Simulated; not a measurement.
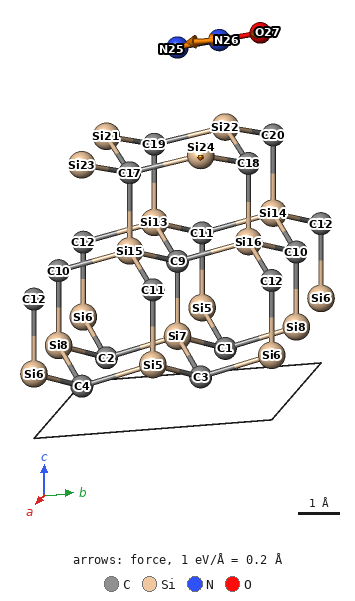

Starting geometry of a slab of composition Si$_{12}$C$_{12}$N$_{2}$O (cut from the F-43m phase) with the computed forces as orange arrows. A ball-and-stick model of the cell of the calculation, outlined in the plane, without the vacuum (origin shifted), seen slightly off an axis.

Case: 1 N2O a cell, tilted, over a hollow Si-C site. The slab is the (1 1 1) face of SiC with N2O on it. 12 atoms are held fixed.

The calculation used DFT PBE+D3(BJ), scalar-relativistic, plane waves, PAW.

Input file:
```yaml
crystal:
  lattice:
    - [6.1499993378, 0.0, 0.0]
    - [-3.0749996689, 5.3260556598, 0.0]
    - [0.0, 0.0, 24.299135111]
  atoms:
    - { symbol: C, position: [0.5, 0.0, 0.329229825] }
    - { symbol: C, position: [0.5, 0.5, 0.329229825] }
    - { symbol: C, position: [0.0, 0.0, 0.329229825] }
    - { symbol: C, position: [0.0, 0.5, 0.329229825] }
    - { symbol: Si, position: [0.1666666667, 0.8333333333, 0.3550612662] }
    - { symbol: Si, position: [0.1666666667, 0.3333333333, 0.3550612662] }
    - { symbol: Si, position: [0.6666666667, 0.8333333333, 0.3550612662] }
    - { symbol: Si, position: [0.6666666667, 0.3333333333, 0.3550612662] }
    - { symbol: C, position: [0.6666666667, 0.8333333333, 0.4325555897] }
    - { symbol: C, position: [0.6666666667, 0.3333333333, 0.4325555897] }
    - { symbol: C, position: [0.1666666667, 0.8333333333, 0.4325555897] }
    - { symbol: C, position: [0.1666666667, 0.3333333333, 0.4325555897] }
    - { symbol: Si, position: [0.3333333333, 0.6666666667, 0.4565109821] }
    - { symbol: Si, position: [0.3333333333, 0.1666666667, 0.4565109821] }
    - { symbol: Si, position: [0.8333333333, 0.6666666667, 0.4565109821] }
    - { symbol: Si, position: [0.8333333333, 0.1666666667, 0.4565109821] }
    - { symbol: C, position: [0.8333333333, 0.6666666667, 0.5374760086] }
    - { symbol: C, position: [0.8333333333, 0.1666666667, 0.5374760086] }
    - { symbol: C, position: [0.3333333333, 0.6666666667, 0.5374760086] }
    - { symbol: C, position: [0.3333333333, 0.1666666667, 0.5374760086] }
    - { symbol: Si, position: [0.5, 0.5, 0.5587883763] }
    - { symbol: Si, position: [0.5, 0.0, 0.5587883763] }
    - { symbol: Si, position: [0.0, 0.5, 0.5587883763] }
    - { symbol: Si, position: [0.0, 0.0, 0.5587883763] }
    - { symbol: "N", position: [0.6666666667, 0.8333333333, 0.6542650256] }
    - { symbol: "N", position: [0.8343682789, 1.0439042135, 0.667759333] }
    - { symbol: O, position: [0.9990911847, 1.2507232421, 0.6810149489] }
basis:
  ecutwfc: 420
kpoints:
  mp_grid: { grid: [3, 3, 1] }
hamiltonian:
  xc: pbe
  dispersion: d3bj
scf:
  occupations: { method: gaussian, width: 0.05 }
output:
  forces: true
  eigenvalues: true
  write_density: true
  write_potential: true
  elf: true
  volumetric_format: npy
relax:
  adjacent_minimum: "off"
  f_tol: 0.04
  max_steps: 100
  constraints: [{ sites: [0, 1, 2, 3, 4, 5, 6, 7, 8, 9, 10, 11] }]
efield:
  axis: 3
  dipole_correction: true
  ramp_width: 0.04
```

Command:
```bash
dft run input.yaml --threads 2 --pin off --max-ram 6144MiB --backend cpu --events-out ev --progress --plain --runs-dir out
```

Question: Is this structure relaxed? If not, where do the atoms go?

Answer: It isn't relaxed: the largest force vector, on N25, is 6.35 eV/Å. The final displacements have little in common with the starting forces (cosine between the two patterns 0.01). Over 30 geometry steps the energy falls by 2.807 eV per cell of the calculation. Largest force component left free by the constraints: 5.9 eV/Å at the start, 0.024 eV/Å at the end. The atom that moves furthest is N25 (2.19 Å at 76° to the normal (−c side)). By element the largest moves are N 2.19 Å, O 1.74 Å, C 0.23 Å, Si 0.21 Å. The lattice vectors keep their values. Some distances before and after: Si23–N26 3.614 → 1.937 Å, Si22–N25 2.921 → 1.787 Å, Si13–C19 1.967 → 2.163 Å, Si16–C18 1.967 → 1.874 Å. New near contacts form: Si22–N25 (2.92 → 1.79 Å), Si23–N26 (3.61 → 1.94 Å). Bond angles that change, for instance: N25–N26–O27 180.0° → 123.8°, Si13–C19–Si21 106.3° → 91.1°, Si22–C18–Si23 112.5° → 100.6°. The run took 18 min on 2 threads of Arm Neoverse V1 (shared host), peak memory 1.3 GiB.

Limits of the set-up: the periodic images lie only 6.1 Å apart, so the values are limited by the cell's size.
